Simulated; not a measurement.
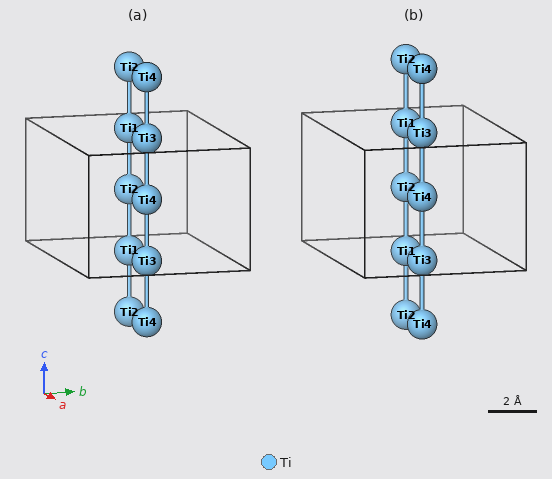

The structure of a wire of composition Ti before (left) and after (right) a relaxation, at one scale.

Style: ball-and-stick. Shown: the cell of the calculation, with the vacuum cut short, slightly off an axis.

Case: ladder chain of atoms.

Theory: DFT PBE, scalar-relativistic, plane waves, PAW.

Input file:
```yaml
crystal:
  lattice:
    - [11.7, 0.0, 0.0]
    - [0.0, 9.3, 0.0]
    - [0.0, 0.0, 5.181074124]
  atoms:
    - { symbol: Ti, position: [0.3837579523, 0.5, 0.0], spin: 1.5 }
    - { symbol: Ti, position: [0.3837579523, 0.5, 0.5], spin: 1.5 }
    - { symbol: Ti, position: [0.6162420477, 0.5, 0.0], spin: 1.5 }
    - { symbol: Ti, position: [0.6162420477, 0.5, 0.5], spin: 1.5 }
basis:
  ecutwfc: 420
kpoints:
  mp_grid: { grid: [1, 1, 13] }
hamiltonian:
  xc: pbe
scf:
  occupations: { method: gaussian, width: 0.05 }
output:
  forces: true
  stress: true
  eigenvalues: true
  populations: true
  write_density: true
  write_potential: true
  elf: true
  volumetric_format: npy
magnetization:
  spin_polarized: true
relax:
  adjacent_minimum: "off"
  f_tol: 0.01
  max_steps: 45
  cell: { fix: [a, b, alpha, beta, gamma], stress_tol: 0.03 }
```

Command:
```bash
dft run input.yaml --threads 2 --pin off --max-ram 5120MiB --backend cpu --events-out ev --progress --plain --runs-dir out
```

### What changed between the two?

The largest moves relative to the structure's centre, 0.11 Å, are those of Ti1, Ti2, Ti3 and Ti4. Along the periodic axis the drawn cell goes c 5.181 → 5.404 Å (+4.3 %). Near-neighbour distances that change, for instance: Ti1–Ti3 2.720 → 2.510 Å, Ti1–Ti2 2.591 → 2.702 Å. The energy falls by 0.253 eV per cell of the calculation in 4 accepted moves (6 points after the start). The largest force component goes from 0.68 to 0.0048 eV/Å. The line search rejected the trial step at point 3 of the run, counted from 0. At 1 point the geometry stayed and the basis and grid were re-selected for the new cell (energy shift of 0.4 meV per cell of the calculation at most each time).

Limits of the set-up: the k-point mesh may be coarse for a cell with partly filled bands.

The PBE cell relaxation behind this (4 atoms in its input) took 1.8 min of wall time on 2 threads of Arm Neoverse V2, with a peak memory of 0.9 GiB. The host was shared, so the time is rough. The program was a development build.
